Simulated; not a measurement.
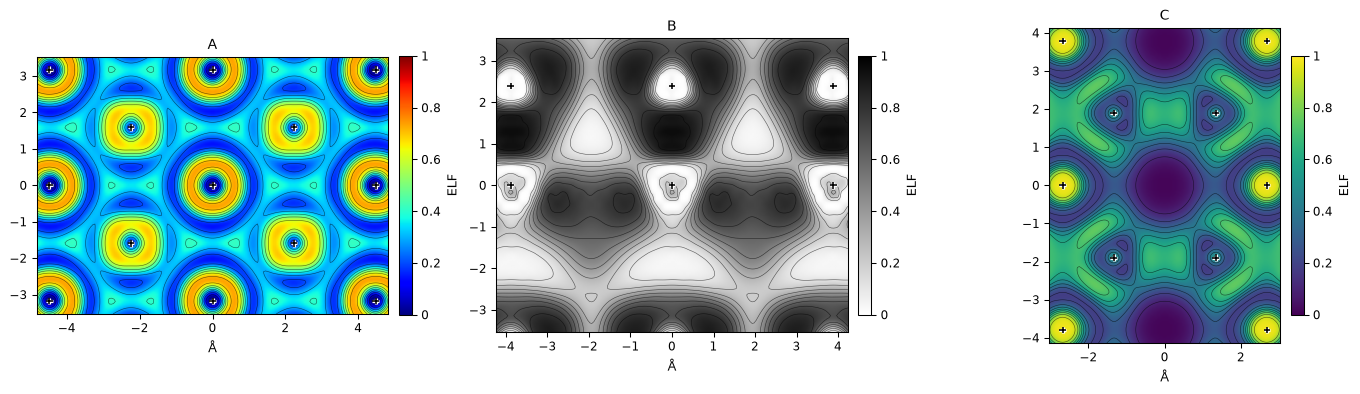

The electron localisation function of 3 systems, each on a plane through atoms (crosses mark nuclei in the plane).

The calculation used an electronic-structure code, DFT PBE, scalar-relativistic, plane waves, PAW.

System 1: AlP, the (100) plane of the conventional cell. Space group P6₃mc; a structure from a database of computed crystals, not necessarily the ambient phase.

```
Al P
1.0
     3.88768    0.00000    0.00000
    -1.94384    3.36683    0.00000
     0.00000    0.00000    6.38072
Al P
2 2
Direct
  0.33333 0.66667 0.00004
  0.66667 0.33333 0.50004
  0.33333 0.66667 0.37496
  0.66667 0.33333 0.87496
```

System 2: CoSi2, the (110) plane of the conventional cell. Space group Fm-3m; computed without spin polarisation.

System 3: TaRu, the (010) plane of the conventional cell. Space group Cmmm; computed without spin polarisation.

```yaml
crystal:
  lattice:
    - [0.00000, 0.00000, -4.47871]
    - [0.00000, -4.49620, 0.00000]
    - [-3.17929, 0.00000, 0.00000]
  atoms:
    - { symbol: Ta, position: [0.00000, 0.50000, 0.50000] }
    - { symbol: Ta, position: [0.50000, 0.00000, 0.50000] }
    - { symbol: Ru, position: [0.50000, 0.50000, 0.00000] }
    - { symbol: Ru, position: [0.00000, 0.00000, 0.00000] }
```

Which map belongs to which system?

Answer. Panel A is system 3, TaRu: the plane holds Ta and Ru. Ta–Ru (2.75 Å): the ELF is about 0.30 at the midpoint: no localised pair shows between them. Panel B is system 1, AlP: the plane holds Al and P. Al–P (2.39 Å): the ELF peaks at about 0.95 between the atoms, as expected for a covalent bond. Panel C is system 2, CoSi2: the plane holds Co and Si. Co–Si (2.32 Å): the ELF peaks at about 0.75 in the valence shell of Si, 0.9 Å from its nucleus, and is about 0.50 at the midpoint.

Run times: 3 timed runs behind this (PBE cell relaxation; inputs of 2 to 4 atoms) took 10 to 20 s of wall time each, on 1 to 2 threads of Arm Neoverse V1 or Intel Xeon Platinum 8488C (Sapphire Rapids), where recorded. Launch command of the longest: `dft run input.yaml --threads 1 --pin off --max-ram 2560MiB --backend cpu --events-out ev --progress --plain --runs-dir out`. Some hosts were shared, so the times are rough. The program was a development build.
